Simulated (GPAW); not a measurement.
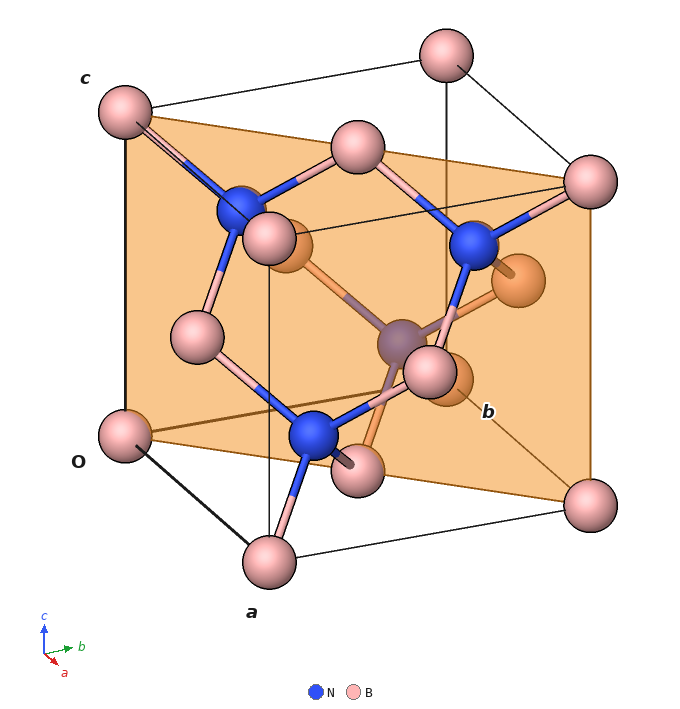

Crystal: BN, a cell listed in the Materials Project, as set up for an electronic-structure calculation. Every member of one family of equally spaced planes, hx + ky + lz = a whole number, that cuts the unit cell is shaded (one member passes through the origin O). The drawing is computed from the coordinates (standard cell, symmetry found to 0.002 Å).

a = 3.626 Å, b = 3.626 Å, c = 3.626 Å, α = 90.00°, β = 90.00°, γ = 90.00°.

Which (hkl) family is drawn?

(1 −1 0); the opposite sign names the same planes. The member next to the origin meets the axes a at 1, b at −1, c never.

What is the spacing?

d = 2.564 Å.

Which atoms of the cell lie in these planes (within 0.03 Å)?

2 of the 4 N, 2 of the 4 B.

The space group is F-43m (No. 216). How many reflections hkl are equivalent to this one (itself included), and does it occur?

12 reflections are equivalent in the Laue class m-3m. The reflection is systematically absent, by the centring.

A run of the PBE single point behind this (2 atoms in its input) took 9.6 s on one thread of Intel Xeon 6975P-C (Granite Rapids). The host was shared with other jobs.
